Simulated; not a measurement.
**Geometry relaxation, with input and output: Ga₈SiP₈F (part 5 of 5)**

Continued. System: Ga₈SiP₈F (slab, 18 atoms in the cell). Method: DFT PBE, scalar-relativistic, plane waves, PAW, spin-polarised; cutoff 420 eV, 4×5×1 k-mesh, Gaussian smearing of 0.05 eV, collinear spins. The structure derives from an entry of the Crystallography Open Database. The input holds or restrains some coordinates. It belongs to a series of runs on one base structure; here: SiF put at a top P site.

Geometry of the input (Å; fractional positions):
```
7.7853  0.0000  0.0000
0.0000  5.5051  0.0000
0.0000  0.0000  26.3890
Ga 0.2500  0.5000  0.3221
Ga 0.7500  0.5000  0.3221
P  0.5000  0.2500  0.3221
P  0.0000  0.2500  0.3221
Ga 0.5000  0.0000  0.3959
Ga 0.0000  0.0000  0.3959
P  0.7500  0.7500  0.3959
P  0.2500  0.7500  0.3959
Ga 0.7500  0.5007  0.4733
Ga 0.2500  0.5007  0.4733
P  0.0000  0.2542  0.4703
P  0.5000  0.2542  0.4703
Ga 0.0000  -0.0637  0.5287
Ga 0.5000  -0.0637  0.5287
P  0.2500  0.7254  0.5508
P  0.7500  0.7254  0.5508
Si 0.7500  0.7254  0.6334
F  0.8112  0.6979  0.6922
```

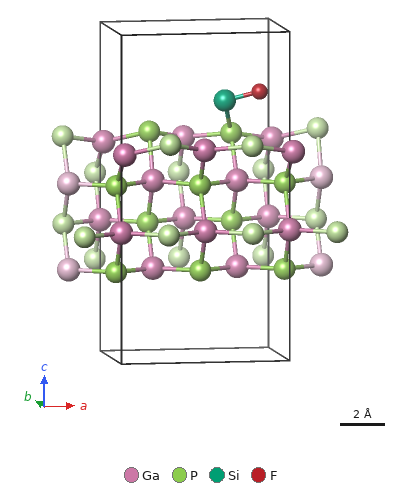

Fig. 1: The geometry at step 18 of the log (ball-and-stick view of the cell of the calculation, with the vacuum cut short, seen slightly off an axis; neighbours outside the cell are drawn fainter).

### Trajectory as extended XYZ, continued
```
18
Lattice="7.7853 0.0000 0.0000 0.0000 5.5051 0.0000 0.0000 0.0000 26.3890" Properties=species:S:1:pos:R:3:forces:R:3 step=8 energy=-37754.39381
Ga    1.9463    2.7525    8.5000   -0.0010  -1.2131   1.0997
Ga    5.8390    2.7525    8.5000    0.0203  -1.1299   0.9616
P     3.8927    1.3763    8.5000   -0.0051   0.2901  -1.0375
P     0.0000    1.3763    8.5000   -0.0104   0.2608  -1.0184
Ga    3.8927    0.0000   10.4463   -0.0621   0.3994  -0.0708
Ga    0.0000    0.0000   10.4463    0.0704   0.4318  -0.0670
P     5.8390    4.1288   10.4463    0.0049   0.4956   0.1437
P     1.9463    4.1288   10.4463   -0.0193   0.5512   0.0329
Ga    5.8345    2.7428   12.4277   -0.0023   0.0231   0.0167
Ga    1.9403    2.8323   12.4769    0.0284  -0.0114  -0.0244
P     0.0243    1.4226   12.4268    0.0039   0.0109   0.0120
P     3.8661    1.4302   12.4075    0.0064   0.0090   0.0018
Ga    0.1692   -0.2867   13.9767   -0.0013   0.0165   0.0181
Ga    3.8435   -0.2374   13.9864   -0.0227  -0.0037  -0.0214
P     2.0220    3.9777   14.6223    0.0106   0.0092   0.0138
P     5.8875    4.1817   14.4713   -0.0256  -0.0315   0.0169
Si    5.4347    4.2471   16.7703    0.0414  -0.0894  -0.0006
F     6.4741    3.1719   17.4306   -0.0366  -0.0185  -0.0769
18
Lattice="7.7853 0.0000 0.0000 0.0000 5.5051 0.0000 0.0000 0.0000 26.3890" Properties=species:S:1:pos:R:3:forces:R:3 step=11 energy=-37754.46160
Ga    1.9463    2.7525    8.5000    0.0118  -1.2165   1.0793
Ga    5.8390    2.7525    8.5000    0.0234  -1.0962   0.9300
P     3.8927    1.3763    8.5000   -0.0234   0.2728  -1.0207
P     0.0000    1.3763    8.5000   -0.0132   0.2482  -0.9826
Ga    3.8927    0.0000   10.4463   -0.0546   0.4108  -0.0891
Ga    0.0000    0.0000   10.4463    0.0689   0.4456  -0.0572
P     5.8390    4.1288   10.4463    0.0157   0.4911   0.1289
P     1.9463    4.1288   10.4463   -0.0208   0.5511   0.0496
Ga    5.8452    2.7533   12.4281   -0.0073   0.0047   0.0044
Ga    1.9495    2.8297   12.4705    0.0132  -0.0144   0.0126
P     0.0283    1.4222   12.4380    0.0027  -0.0052  -0.0130
P     3.8774    1.4372   12.4045   -0.0057   0.0087  -0.0128
Ga    0.1603   -0.2833   13.9986   -0.0107   0.0098   0.0278
Ga    3.8233   -0.2260   13.9810    0.0216   0.0012   0.0046
P     2.0193    3.9737   14.6265   -0.0214  -0.0111  -0.0260
P     5.8590    4.1830   14.4616   -0.0511   0.0379   0.0499
Si    5.3422    3.7509   16.7124    0.2304  -0.2509  -0.0526
F     6.5402    2.6889   17.1057   -0.1797   0.1123  -0.0328
18
Lattice="7.7853 0.0000 0.0000 0.0000 5.5051 0.0000 0.0000 0.0000 26.3890" Properties=species:S:1:pos:R:3:forces:R:3 step=13 energy=-37754.50985
Ga    1.9463    2.7525    8.5000    0.0201  -1.2351   1.1100
Ga    5.8390    2.7525    8.5000    0.0311  -1.0634   0.9397
P     3.8927    1.3763    8.5000   -0.0495   0.2608  -1.0186
P     0.0000    1.3763    8.5000   -0.0149   0.2562  -0.9803
Ga    3.8927    0.0000   10.4463   -0.0446   0.4198  -0.0824
Ga    0.0000    0.0000   10.4463    0.0595   0.4409  -0.0482
P     5.8390    4.1288   10.4463    0.0166   0.4862   0.0907
P     1.9463    4.1288   10.4463   -0.0113   0.5382   0.0373
Ga    5.8469    2.7680   12.4355    0.0027   0.0150   0.0242
Ga    1.9535    2.8191   12.4663    0.0047   0.0023   0.0177
P     0.0232    1.4233   12.4384   -0.0041  -0.0121  -0.0165
P     3.8853    1.4359   12.4085    0.0028   0.0108  -0.0169
Ga    0.1456   -0.2644   14.0220    0.0009  -0.0072   0.0226
Ga    3.8121   -0.2168   13.9999    0.0182   0.0039   0.0366
P     2.0016    3.9707   14.6138   -0.0234   0.0036  -0.0235
P     5.8461    4.1921   14.4796   -0.0566  -0.0013  -0.0016
Si    5.2789    3.3808   16.6136    0.2681  -0.2411  -0.0290
F     6.6249    2.4804   16.9496   -0.2201   0.1226  -0.0617
18
Lattice="7.7853 0.0000 0.0000 0.0000 5.5051 0.0000 0.0000 0.0000 26.3890" Properties=species:S:1:pos:R:3:forces:R:3 step=16 energy=-37754.61102
Ga    1.9463    2.7525    8.5000    0.0345  -1.2306   1.1542
Ga    5.8390    2.7525    8.5000    0.0411  -1.1047   1.0866
P     3.8927    1.3763    8.5000   -0.0887   0.2815  -1.0808
P     0.0000    1.3763    8.5000   -0.0249   0.2950  -1.0521
Ga    3.8927    0.0000   10.4463   -0.0383   0.4350   0.0123
Ga    0.0000    0.0000   10.4463    0.0432   0.4288   0.0038
P     5.8390    4.1288   10.4463    0.0273   0.5187  -0.0292
P     1.9463    4.1288   10.4463   -0.0076   0.5564  -0.0272
Ga    5.8472    2.7739   12.4400   -0.0242   0.0031   0.0556
Ga    1.9566    2.8191   12.4771    0.0248   0.0031   0.0422
P     0.0197    1.4211   12.4366   -0.0185  -0.0008  -0.0069
P     3.8884    1.4342   12.4127    0.0069  -0.0052  -0.0764
Ga    0.1167   -0.2580   14.0381    0.0040  -0.0300   0.0268
Ga    3.8051   -0.1627   14.0753    0.0406   0.0922   0.0825
P     1.9818    3.9910   14.6060   -0.0310  -0.0055  -0.0058
P     5.8211    4.1810   14.4689   -0.0369  -0.0952   0.0418
Si    5.2545    2.8520   16.3674    0.1118  -0.1118  -0.1819
F     6.7435    2.2329   16.7060   -0.0642  -0.0301  -0.0455
18
Lattice="7.7853 0.0000 0.0000 0.0000 5.5051 0.0000 0.0000 0.0000 26.3890" Properties=species:S:1:pos:R:3:forces:R:3 step=18 energy=-37754.74311
Ga    1.9463    2.7525    8.5000    0.0367  -1.2345   1.2466
Ga    5.8390    2.7525    8.5000    0.0330  -1.1439   1.1933
P     3.8927    1.3763    8.5000   -0.0759   0.3225  -1.1703
P     0.0000    1.3763    8.5000   -0.0289   0.3263  -1.1265
Ga    3.8927    0.0000   10.4463   -0.0499   0.4230   0.0921
Ga    0.0000    0.0000   10.4463    0.0505   0.4284   0.0776
P     5.8390    4.1288   10.4463    0.0386   0.5643  -0.1169
P     1.9463    4.1288   10.4463   -0.0072   0.5629  -0.0845
Ga    5.8438    2.7675   12.4415   -0.0415   0.0030   0.0544
Ga    1.9638    2.8262   12.4962    0.0499   0.0084   0.0637
P     0.0218    1.4181   12.4431   -0.0336   0.0108  -0.0090
P     3.8879    1.4300   12.4050    0.0110  -0.0058  -0.1401
Ga    0.1111   -0.2684   14.0472    0.0332  -0.0666   0.0516
Ga    3.8338   -0.0766   14.1667    0.1230   0.2018   0.1634
P     2.0042    4.0261   14.6090   -0.0681  -0.0293   0.0142
P     5.8138    4.1606   14.4570   -0.0272  -0.1588  -0.0420
Si    5.2341    2.5406   16.1313    0.0468  -0.1230  -0.1892
F     6.7547    2.0672   16.5603   -0.0903  -0.0892  -0.0780
18
Lattice="7.7853 0.0000 0.0000 0.0000 5.5051 0.0000 0.0000 0.0000 26.3890" Properties=species:S:1:pos:R:3:forces:R:3 step=21 energy=-37755.05347
Ga    1.9463    2.7525    8.5000    0.0173  -1.2103   1.4251
Ga    5.8390    2.7525    8.5000    0.0107  -1.2225   1.3653
P     3.8927    1.3763    8.5000   -0.0048   0.4070  -1.3121
P     0.0000    1.3763    8.5000   -0.0278   0.3774  -1.2313
Ga    3.8927    0.0000   10.4463   -0.1154   0.2062   0.0257
Ga    0.0000    0.0000   10.4463    0.1134   0.4428   0.2447
P     5.8390    4.1288   10.4463    0.0806   0.6668  -0.3850
P     1.9463    4.1288   10.4463   -0.0259   0.5015  -0.1407
Ga    5.8255    2.7221   12.3914    0.0205  -0.0389  -0.0771
Ga    2.0029    2.8392   12.5517   -0.0358   0.0146  -0.0146
P     0.0244    1.3956   12.4764    0.0539  -0.0632   0.0366
P     3.8888    1.4017   12.3471   -0.0387   0.0120   0.2399
Ga    0.1299   -0.3449   14.0949   -0.0384  -0.0615  -0.0141
Ga    3.9807    0.1945   14.3995   -0.0514  -0.1841  -0.1348
P     2.1158    4.1096   14.6343    0.1315   0.0974   0.0186
P     5.7863    4.0432   14.3779   -0.1168   0.0691   0.1141
Si    5.0855    2.2059   15.7982    0.1545   0.1165  -0.1114
F     6.5696    1.6595   16.2769   -0.1258  -0.1283  -0.0478
18
Lattice="7.7853 0.0000 0.0000 0.0000 5.5051 0.0000 0.0000 0.0000 26.3890" Properties=species:S:1:pos:R:3:forces:R:3 step=23 energy=-37755.08187
Ga    1.9463    2.7525    8.5000    0.0241  -1.2151   1.4261
Ga    5.8390    2.7525    8.5000    0.0091  -1.2042   1.3556
P     3.8927    1.3763    8.5000   -0.0146   0.3831  -1.2995
P     0.0000    1.3763    8.5000   -0.0382   0.3515  -1.2062
Ga    3.8927    0.0000   10.4463   -0.1455   0.2419   0.0664
Ga    0.0000    0.0000   10.4463    0.1273   0.4191   0.2670
P     5.8390    4.1288   10.4463    0.0577   0.5702  -0.3701
P     1.9463    4.1288   10.4463   -0.0472   0.4194  -0.1301
Ga    5.8180    2.6737   12.3627    0.0426   0.0333   0.0354
Ga    1.9734    2.8146   12.5413   -0.0366   0.0070   0.0318
P     0.0161    1.3453   12.5008   -0.0310  -0.0012  -0.1008
P     3.8609    1.3762   12.3734    0.0021  -0.0169  -0.1505
Ga    0.0816   -0.4092   14.1116   -0.0237   0.0469   0.0057
Ga    3.9243    0.0762   14.3385    0.0020  -0.0222   0.0657
P     2.0750    4.0545   14.6442    0.0652  -0.0076  -0.0220
P     5.7482    3.9795   14.3779   -0.0495  -0.0518  -0.0578
Si    5.0779    2.0649   15.6883    0.2270   0.0709   0.1532
F     6.5834    1.4526   16.0541   -0.1705  -0.0234  -0.0693
18
Lattice="7.7853 0.0000 0.0000 0.0000 5.5051 0.0000 0.0000 0.0000 26.3890" Properties=species:S:1:pos:R:3:forces:R:3 step=26 energy=-37755.09572
Ga    1.9463    2.7525    8.5000    0.0133  -1.2109   1.4288
Ga    5.8390    2.7525    8.5000    0.0191  -1.2154   1.3576
P     3.8927    1.3763    8.5000   -0.0108   0.3932  -1.2995
P     0.0000    1.3763    8.5000   -0.0403   0.3666  -1.2284
Ga    3.8927    0.0000   10.4463   -0.1482   0.2195   0.0535
Ga    0.0000    0.0000   10.4463    0.1346   0.3974   0.2102
P     5.8390    4.1288   10.4463    0.0578   0.6145  -0.3986
P     1.9463    4.1288   10.4463   -0.0404   0.4373  -0.1372
Ga    5.8220    2.6831   12.3621   -0.0001  -0.0041  -0.0062
Ga    1.9714    2.8245   12.5491    0.0036   0.0041  -0.0109
P     0.0162    1.3578   12.4738    0.0021   0.0008   0.0076
P     3.8644    1.3841   12.3640    0.0011   0.0007   0.0115
Ga    0.0779   -0.3630   14.1230   -0.0008   0.0072  -0.0035
Ga    3.9328    0.0998   14.3535    0.0137   0.0054  -0.0002
P     2.0774    4.0814   14.6377   -0.0030   0.0023   0.0188
P     5.7573    3.9890   14.3665    0.0243  -0.0543   0.0133
Si    5.1980    2.0657   15.7139    0.1280  -0.0402   0.0377
F     6.7167    1.3759   15.9026   -0.1546   0.0757  -0.0544
18
Lattice="7.7853 0.0000 0.0000 0.0000 5.5051 0.0000 0.0000 0.0000 26.3890" Properties=species:S:1:pos:R:3:forces:R:3 step=28 energy=-37755.09710
Ga    1.9463    2.7525    8.5000    0.0136  -1.2111   1.4298
Ga    5.8390    2.7525    8.5000    0.0200  -1.2150   1.3583
P     3.8927    1.3763    8.5000   -0.0100   0.3924  -1.2973
P     0.0000    1.3763    8.5000   -0.0399   0.3661  -1.2290
Ga    3.8927    0.0000   10.4463   -0.1488   0.2235   0.0625
Ga    0.0000    0.0000   10.4463    0.1384   0.3964   0.2130
P     5.8390    4.1288   10.4463    0.0605   0.6107  -0.3992
P     1.9463    4.1288   10.4463   -0.0344   0.4343  -0.1359
Ga    5.8257    2.6793   12.3592    0.0023   0.0025   0.0069
Ga    1.9767    2.8252   12.5498    0.0013  -0.0008   0.0033
P     0.0212    1.3569   12.4739    0.0014  -0.0009   0.0019
P     3.8684    1.3813   12.3676   -0.0052   0.0003  -0.0016
Ga    0.0831   -0.3643   14.1226    0.0024  -0.0016  -0.0082
Ga    3.9419    0.0941   14.3559    0.0002   0.0105   0.0057
P     2.0820    4.0810   14.6420   -0.0024  -0.0043  -0.0019
P     5.7649    3.9818   14.3668   -0.0003  -0.0097   0.0070
Si    5.1986    2.0666   15.7219   -0.0136   0.0116  -0.0158
F     6.7104    1.3795   15.8918    0.0146  -0.0048   0.0003
```

### Key numbers

- outcome: converged under the restraints of the input
- electrons treated: 155
- free energy: −37755.0971 eV
- vacuum level above the Fermi level, top face: 4.56 eV
- vacuum level above the Fermi level, bottom face: 4.47 eV
- Fermi energy: −0.776 eV
- gap on the k-point mesh: 0.35 eV
- net moment of the cell: 1.00 μB
- integrated absolute moment: 1.08 μB
- final volume: 1131.00 Å³
- work function (upper face): 4.56 eV
- largest force (length of the vector) at the end, held atoms and coordinates included: 1.874 eV/Å
- hardware: 4 threads of Intel Xeon @ 2.90GHz (Ice Lake), 32 GiB of memory available, shared host
- wall time: 55 min (CPU time 3.6 h)
- peak memory: 3.9 GiB

### Notes

The electronic state found may not be the lowest one. Notes on the run: the exchange-correlation potential is rough where the density is thin.
